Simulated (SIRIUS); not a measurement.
# CaSe: 7 runs along one coordinate

System: CaSe (2 atoms in the cell).
Method: Kohn-Sham DFT of a periodic cell, PBEsol, dojo-sr-pbesol-0.4.1-standard, no spin polarisation (SIRIUS 7.10.0).

The 7 runs differ only in the geometry, by an even scaling of the cell at fixed fractional positions. The structure derives from an entry of the Crystallography Open Database.

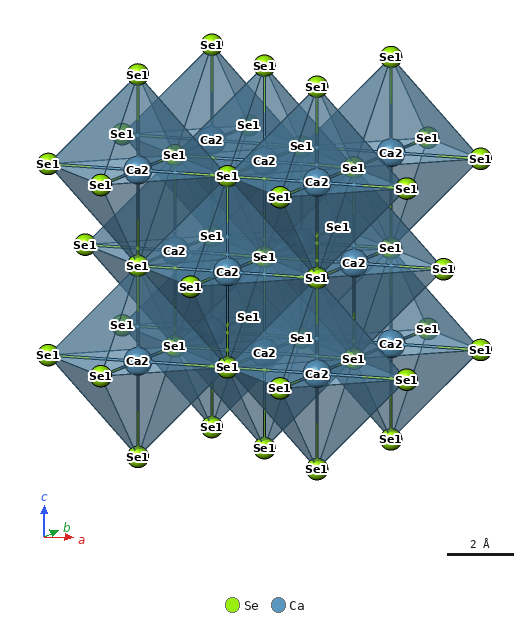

Figure 1. The structure of run 4 (polyhedral view of the cell 4 times as large as that of the calculation, set on its symmetry axes, seen slightly off an axis; polyhedra are completed across the faces of the cell; atoms are numbered from 1 in the order of the input). An atom can appear more than once, as a periodic image.

**Input of run 4**
```
{
  "control": {
    "processing_unit": "cpu",
    "verbosity": 2,
    "num_bands_to_print": 21,
    "print_forces": true,
    "print_stress": true
  },
  "parameters": {
    "electronic_structure_method": "pseudopotential",
    "xc_functionals": ["XC_GGA_X_PBE_SOL", "XC_GGA_C_PBE_SOL"],
    "gk_cutoff": 9.3,
    "pw_cutoff": 18.6,
    "ngridk": [8, 8, 8],
    "shiftk": [0, 0, 0],
    "smearing": "fermi_dirac",
    "smearing_width": 0.0018374661,
    "num_bands": 21,
    "num_mag_dims": 0,
    "num_dft_iter": 100,
    "energy_tol": 1e-08,
    "density_tol": 1e-06
  },
  "iterative_solver": {
    "type": "davidson",
    "min_tolerance": 1e-09,
    "tolerance_scale": [0.1, 0.25]
  },
  "mixer": {
    "type": "anderson",
    "beta": 0.7,
    "max_history": 8
  },
  "settings": {
    "tol_ne": 1e-10,
    "pseudo_grid_cutoff": 6.5
  },
  "unit_cell": {
    "lattice_vectors": [
      [0.0, 5.586030424394, 5.586030424394],
      [5.586030424394, 0.0, 5.586030424394],
      [5.586030424394, 5.586030424394, 0.0]
    ],
    "atom_coordinate_units": "lattice",
    "atom_types": ["Se", "Ca"],
    "atom_files": {
      "Ca": "Ca.json",
      "Se": "Se.json"
    },
    "atoms": {
      "Se": [
        [0.5, 0.5, 0.5]
      ],
      "Ca": [
        [0.0, 0.0, 0.0]
      ]
    }
  }
}
```

Command:
```bash
upf_to_json Ca.upf
upf_to_json Se.upf
OMP_NUM_THREADS=1 sirius.scf --input=sirius.json --output=out.json --task=0
```

Run 2 differs from it as follows:
```diff
-      [0.0, 5.586030424394, 5.586030424394],
-      [5.586030424394, 0.0, 5.586030424394],
-      [5.586030424394, 5.586030424394, 0.0]
+      [0.0, 5.510534272109, 5.510534272109],
+      [5.510534272109, 0.0, 5.510534272109],
+      [5.510534272109, 5.510534272109, 0.0]
```

**Results, with one run withheld**

```tsv
run	volume per atom (Å³)	free energy per atom, from the lowest run given (meV)	pressure (GPa)	gap on the mesh (eV)
1	24.280	6.32	2.18	1.77
2	24.796	?	?	?
3	25.313	0.00	−0.15	1.89
4	25.829	2.11	−1.15	1.94
5	26.346	7.27	−2.05	1.98
6	26.863	15.18	−2.86	2.03
7	27.379	25.57	−3.58	2.07
```

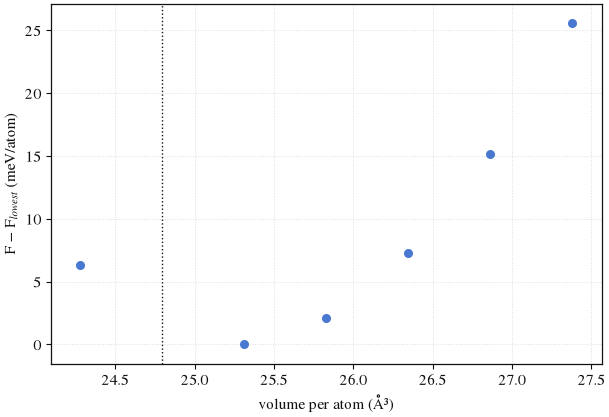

Figure 2. Free energy per atom of the runs given; the dotted line marks run 2.

Fit the runs given and predict run 2.

A cubic polynomial in V^(−2/3) (the Birch–Murnaghan form), fitted to the 6 runs given, misses them by at most 0.01 meV per atom. With x = V^(−2/3) − 0.11404 Å⁻², it reads F = 3.1936 − 2964.1 x + 6.8102e+05 x² + 2.4544e+05 x³ (meV per atom). At run 2 it gives 1.29 meV per atom, and the run itself gives 1.28. The slope of the fit gives a pressure −dF/dV of 0.96 GPa there, and the run prints 0.95 GPa. The fit has its minimum at 25.241 Å³ per atom, where V d²F/dV² gives 52 GPa: the bulk modulus at this level, since symmetry fixes the shape and the positions. The gap on the mesh goes, without turning, from 1.77 eV in run 1 to 2.07 eV in run 7; run 2 has 1.83 eV. These are gaps of this functional on this mesh, which can miss the band edges; they aren't the measured gap.

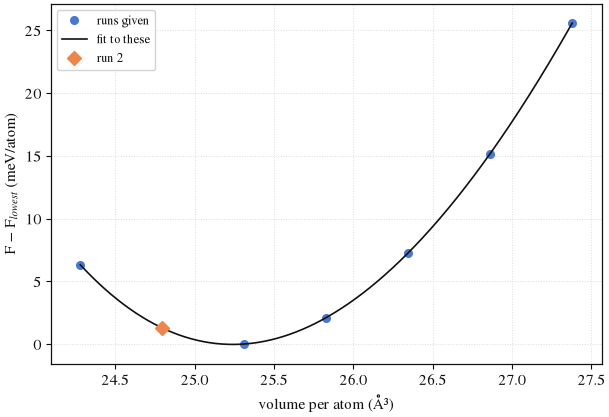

Figure 3. The fit and the withheld run.

**Some lines of the output (run 2)**
```
[...]
[find] band gap (eV)                  :       1.83188287
[find] Efermi                         :       0.32037987
[find] Total energy                   :    -159.90277738 (Ha),    -319.80555475 (Ry)
[find] Free energy (E-TS)             :    -159.90277738 (Ha),    -319.80555475 (Ry)
[find] band gap (eV)                  :       1.83169460
[find] Efermi                         :       0.32037577
[find] Total energy                   :    -159.90277739 (Ha),    -319.80555479 (Ry)
[find] Free energy (E-TS)             :    -159.90277739 (Ha),    -319.80555479 (Ry)
[find] band gap (eV)                  :       1.83133943
[find] Efermi                         :       0.32038172
[find] band gap (eV)                  :       1.83138864
[find] Efermi                         :       0.32038243
[find] band gap (eV)                  :       1.83139865
[find] Efermi                         :       0.32038227
```

Time and hardware: 7 timed runs behind this (PBEsol single point; inputs of 2 atoms) took 67 to 82 s of wall time each (median 78 s), on one thread of Arm Neoverse V1. The hosts were shared with other jobs, which can slow a run.
